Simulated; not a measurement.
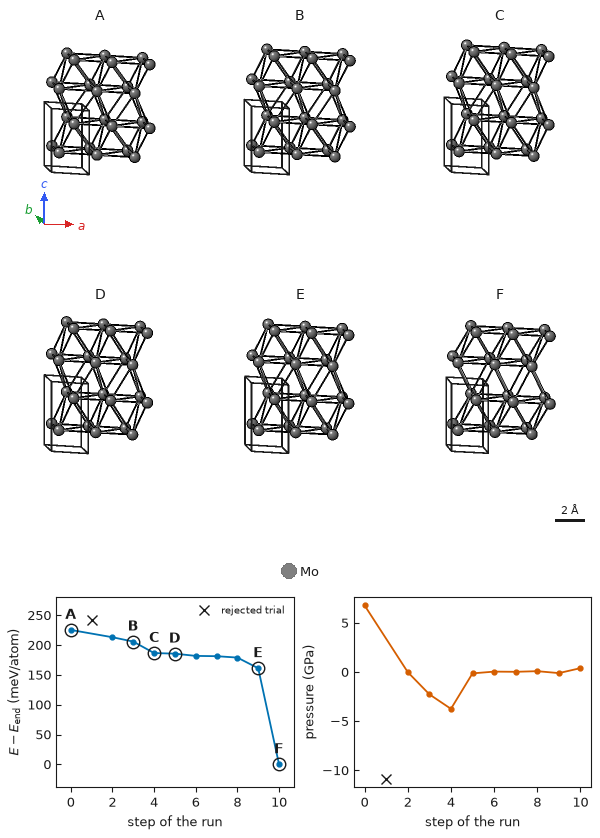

Frames of a relaxation of solid Mo (a generated structure, set up in P6_3/mmc), marked on the history of the run. A ball-and-stick model of the cell of the calculation, repeated 3 × 2 × 2 with one cell outlined, seen slightly off an axis.

Computed with DFT PBE, scalar-relativistic, plane waves, PAW; settings changed.

Input file:
```yaml
crystal:
  lattice:
    - [2.8125985962, 0.0, 0.0]
    - [-1.4062992981, 2.435781835, 0.0]
    - [0.0, 0.0, 4.5452688079]
  atoms:
    - { symbol: Mo, position: [0.3333333333, 0.6666666667, 0.25] }
    - { symbol: Mo, position: [0.6666666667, 0.3333333333, 0.75] }
basis:
  ecutwfc: 420
kpoints:
  mp_grid: { grid: [18, 18, 10], shift: [0.5, 0.5, 0.5] }
hamiltonian:
  xc: pbe
scf:
  occupations: { method: gaussian, width: 0.1 }
  algorithm: direct_min
output:
  forces: true
  eigenvalues: true
  stress: true
relax:
  adjacent_minimum: "off"
  f_tol: 0.01
  max_steps: 60
  cell: { stress_tol: 0.1 }
```

Run as
```bash
dft run input.yaml --threads 1 --pin off --max-ram 2560MiB --backend cpu --events-out ev --progress --plain --runs-dir out
```

> What happens along the run?

The run was cut off at its time limit before it had confirmed the relaxation, so the last structure need not be the relaxed one. The energy falls by 225 meV per atom in 9 accepted moves (10 points after the start). Largest force component: 0.005 eV/Å at the start, 0.7 eV/Å at the end. The pressure goes from 6.78 to 0.40 GPa. The line search rejected the trial step at point 1 of the run, counted from 0. The largest moves relative to the cell, 0.22 Å, are those of Mo1 and Mo2. Mo1 goes along [−1 1 0]. Cell: a = b 2.813 → 2.705 Å (−3.8 %), c 4.545 → 4.821 Å (+6.1 %), γ 120.0° → 115.1°. Volume +2.6 %. Among the contacts that change: Mo1–Mo2 2.793 → 3.108 Å, Mo1–Mo1 2.813 → 2.705 Å, Mo1–Mo1 (another image) 2.813 → 2.904 Å, Mo1–Mo2 (another image) 2.793 → 2.832 Å. The space group (tolerance 0.01 Å) goes from P6_3/mmc (No. 194) to Cmcm (No. 63). From step 0 to 3: volume +4.0 %, energy −19.5 meV per atom. From step 3 to 4: volume +1.0 %, energy −19.2 meV per atom. From step 4 to 5: volume −1.1 %, energy −1.1 meV per atom. From step 5 to 9: Mo atoms move most (0.07 Å), volume −0.4 %, energy −24.4 meV per atom. From step 9 to 10: Mo atoms move most (0.15 Å), volume −0.8 %, energy −161 meV per atom.

```json
{"step": "0", "E − E(0), meV/atom": "0.00", "largest force component, eV/Å": "0.0050", "pressure, GPa": "6.78", "volume, Å³/atom": "15.570", "note": ""}
{"step": "1", "E − E(0), meV/atom": "16.90", "largest force component, eV/Å": "0.0043", "pressure, GPa": "-10.86", "volume, Å³/atom": "16.847", "note": "rejected"}
{"step": "2", "E − E(0), meV/atom": "-12.22", "largest force component, eV/Å": "0.0041", "pressure, GPa": "-0.01", "volume, Å³/atom": "16.010", "note": ""}
{"step": "3", "E − E(0), meV/atom": "-19.52", "largest force component, eV/Å": "0.0079", "pressure, GPa": "-2.26", "volume, Å³/atom": "16.187", "note": ""}
{"step": "4", "E − E(0), meV/atom": "-38.74", "largest force component, eV/Å": "0.0083", "pressure, GPa": "-3.74", "volume, Å³/atom": "16.349", "note": ""}
{"step": "5", "E − E(0), meV/atom": "-39.79", "largest force component, eV/Å": "0.0025", "pressure, GPa": "-0.13", "volume, Å³/atom": "16.165", "note": ""}
{"step": "6", "E − E(0), meV/atom": "-43.54", "largest force component, eV/Å": "0.0135", "pressure, GPa": "0.05", "volume, Å³/atom": "16.104", "note": ""}
{"step": "7", "E − E(0), meV/atom": "-44.02", "largest force component, eV/Å": "0.0288", "pressure, GPa": "0.03", "volume, Å³/atom": "16.107", "note": ""}
{"step": "8", "E − E(0), meV/atom": "-46.35", "largest force component, eV/Å": "0.0701", "pressure, GPa": "0.09", "volume, Å³/atom": "16.100", "note": ""}
{"step": "9", "E − E(0), meV/atom": "-64.22", "largest force component, eV/Å": "0.2472", "pressure, GPa": "-0.11", "volume, Å³/atom": "16.102", "note": ""}
{"step": "10", "E − E(0), meV/atom": "-225.42", "largest force component, eV/Å": "0.7022", "pressure, GPa": "0.40", "volume, Å³/atom": "15.980", "note": ""}
```

The run behind this (2 atoms in its input) was stopped at its time limit after 2.7 min of wall time on one thread of Intel Xeon 6975P-C (Granite Rapids), with a peak memory of 0.94 GiB. The host was shared, and the program was a development build.
